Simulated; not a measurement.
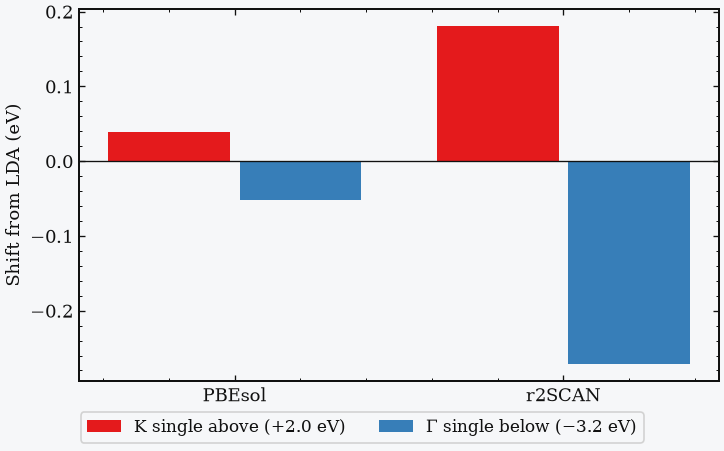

Levels near the Fermi level of In, space group P6_3/mmc, 4 atoms in the cell (a = 3.364 Å, c = 10.800 Å (hexagonal axes)), a metal, by three methods on one cell, as shifts from LDA. Each level is counted from the Fermi level of its run and named by k point, degeneracy (spin aside) and side; the legend gives its LDA energy.

Which method departs most from LDA, and how?

Answer. r2SCAN: it moves K single above by +0.18 eV and Γ single below by −0.27 eV. At these levels the other method stays within 0.05 eV of LDA.

| method | K single above (eV) | Γ single below (eV) |
| --- | --- | --- |
| LDA | 2.02 | −3.21 |
| PBEsol | 2.06 | −3.26 |
| r2SCAN | 2.20 | −3.48 |

Settings. LDA: all-electron LAPW, 9×9×3 k mesh, Fermi-Dirac smearing of 0.05 eV. PBEsol: all-electron LAPW, 9×9×3 k mesh, Fermi-Dirac smearing of 0.05 eV. r2SCAN: all-electron LAPW, 9×9×3 k mesh, Fermi-Dirac smearing of 0.05 eV. No run carries moments or holds spin-orbit coupling.

Spin-orbit coupling is left out, which matters for In. This isn't the form of In at room conditions, which is tetragonal. The Fermi levels are those of this mesh and smearing.

Wall-clock times with 4 atoms in the input: LDA band structure, 18 s; PBEsol band structure, 18 s; r2SCAN band structure, 21 s. They ran on 2 threads of Arm Neoverse V1. This isn't a like-for-like benchmark. The hosts were shared with other jobs. The program was a development build.
